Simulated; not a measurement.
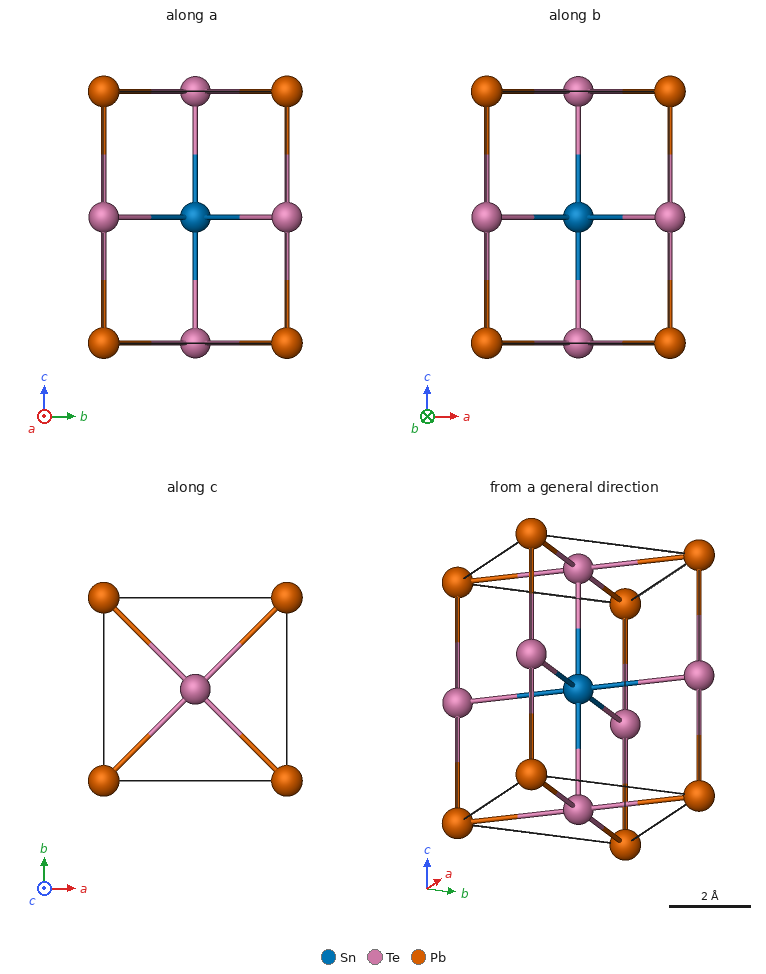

Ball-and-stick drawing of the structure, looking along the a axis, along the b axis, along the c axis and from a general direction. Thin lines show the conventional unit cell, with boundary atoms drawn in all their periodic places.

Cell dimensions are a = 4.552 Å, b = 4.552 Å, c = 6.254 Å, α = 90.00°, β = 90.00°, γ = 90.00°.

Connected in the drawing: Pb–Te up to 3.69 Å, Sn–Te up to 3.60 Å (cut-off distances).

Question: Count the atoms and give the formula.

Answer: SnTe2Pb. The cell holds 1 Sn, 2 Te, 1 Pb, counting shared atoms by their share.

Question: Give the coordination environment of Sn.

Answer: Six Te in an octahedral arrangement at about 3.1 to 3.2 Å.

Question: How do the bonded atoms link up through the crystal?

Answer: The bonds build a three-dimensional framework.

The starting point was a structure listed in the Materials Project. The cell was then strained or its atoms displaced on purpose. It went into a calculation with the program.

Time and hardware: the PBE single point behind this (4 atoms in its input) took 33 s on one thread (processor not recorded). The command was `dft run input.yaml --threads 1 --pin off --max-ram 1331MiB --backend cpu --events-out ev --progress --plain --runs-dir out`. The program was a development build.
